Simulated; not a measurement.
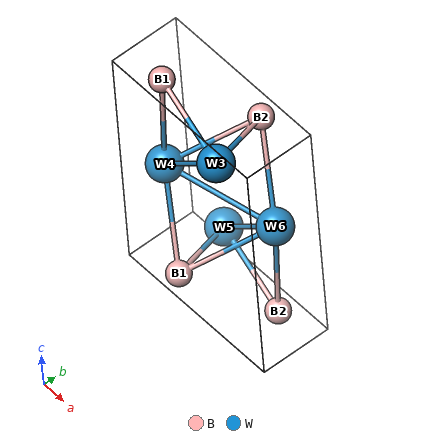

The system is BW2 (I4/mcm, No. 140; 6 atoms in the cell); the picture shows the reference structure. The energy is mapped over volume and the cell's shape. First axis: volume per atom. Second axis: c/a of the conventional cell. Nothing is relaxed (fractional coordinates fixed). The grid has 11 × 11 points. Points are written as (first, second). Energies are in meV/atom, from the lowest grid point. These are results of an electronic-structure code, DFT PBEsol, scalar-relativistic, plane waves, PAW, not measurements. Settings: cutoff 520 eV, k-mesh 12×12×12, gaussian smearing 0.15 eV, no spin polarisation.

Its coordinates:

```yaml
crystal:
  lattice:
    - [-2.76808, 2.76808, 2.37531]
    - [2.76808, -2.76808, 2.37531]
    - [2.76808, 2.76808, -2.37531]
  atoms:
    - { symbol: B, position: [0.25000, 0.25000, 0.00000] }
    - { symbol: B, position: [0.75000, 0.75000, 0.00000] }
    - { symbol: W, position: [0.66993, 0.16993, 0.83985] }
    - { symbol: W, position: [0.16993, 0.33007, 0.50000] }
    - { symbol: W, position: [0.33007, 0.83007, 0.16015] }
    - { symbol: W, position: [0.83007, 0.66993, 0.50000] }
```

The input of one point:

```yaml
crystal:
  lattice:
    - [-2.7680819019, 2.7680819019, 2.375309627]
    - [2.7680819019, -2.7680819019, 2.375309627]
    - [2.7680819019, 2.7680819019, -2.375309627]
  atoms:
    - { symbol: B, position: [0.25, 0.25, 0.0] }
    - { symbol: B, position: [0.75, 0.75, 0.0] }
    - { symbol: W, position: [0.6699250788, 0.1699250788, 0.8398501576] }
    - { symbol: W, position: [0.1699250788, 0.3300749212, 0.5] }
    - { symbol: W, position: [0.3300749212, 0.8300749212, 0.1601498424] }
    - { symbol: W, position: [0.8300749212, 0.6699250788, 0.5] }
basis:
  ecutwfc: 520.0
kpoints:
  mp_grid: { grid: [12, 12, 12] }
hamiltonian:
  xc: pbesol
scf:
  occupations: { method: gaussian, width: 0.15 }
output:
  forces: true
  stress: true
  eigenvalues: true
```

Range: volume per atom from 10.677 to 13.590 Å³; c/a of the conventional cell from 0.792 to 0.930.

Predict the map.

The lowest grid point is at (12.134 Å³, 0.858). It is the only kind of minimum in the scanned range. The highest grid point, (10.677 Å³, 0.792), lies 304 meV/atom above the lowest. Round the minimum the two coordinates are nearly uncoupled.

```tsv
c/a of the conventional cell ↓, volume per atom →	10.677	10.969	11.260	11.551	11.842	12.134	12.425	12.716	13.007	13.298	13.590
0.930	292	198	130	84	56	46	52	70	101	142	192
0.915	272	180	112	66	40	31	37	56	87	129	180
0.900	256	164	97	52	26	18	24	44	76	118	170
0.886	245	153	86	41	16	8	15	35	68	110	163
0.872	238	146	80	35	10	2	9	30	62	105	158
0.858	236	144	78	33	8	0	7	28	61	104	156
0.845	239	147	80	35	10	2	9	30	62	105	157
0.831	248	155	88	42	17	8	15	35	67	110	162
0.818	261	168	100	54	27	18	25	44	76	118	170
0.805	280	186	117	70	43	33	38	57	88	130	181
0.792	304	209	138	90	62	51	56	74	104	145	195
```

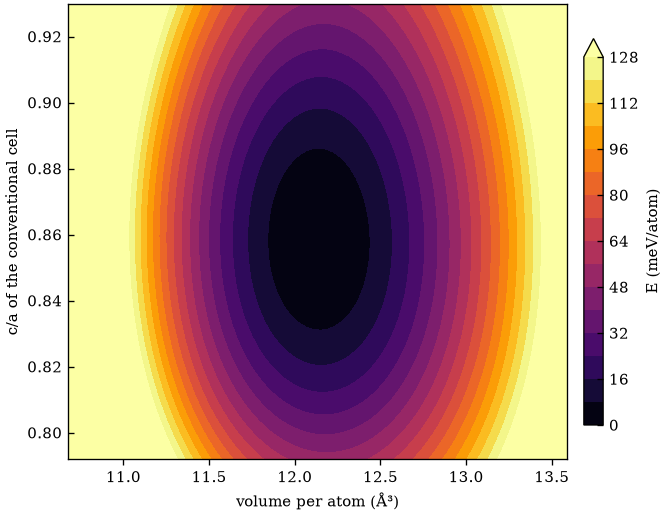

Drawn: filled contours, one colour for all values above the top of the scale. Between grid points the surface is interpolated.

Time for the 121 points that were run: 13 min on 4 threads of Arm Neoverse V2, with other jobs on the host.
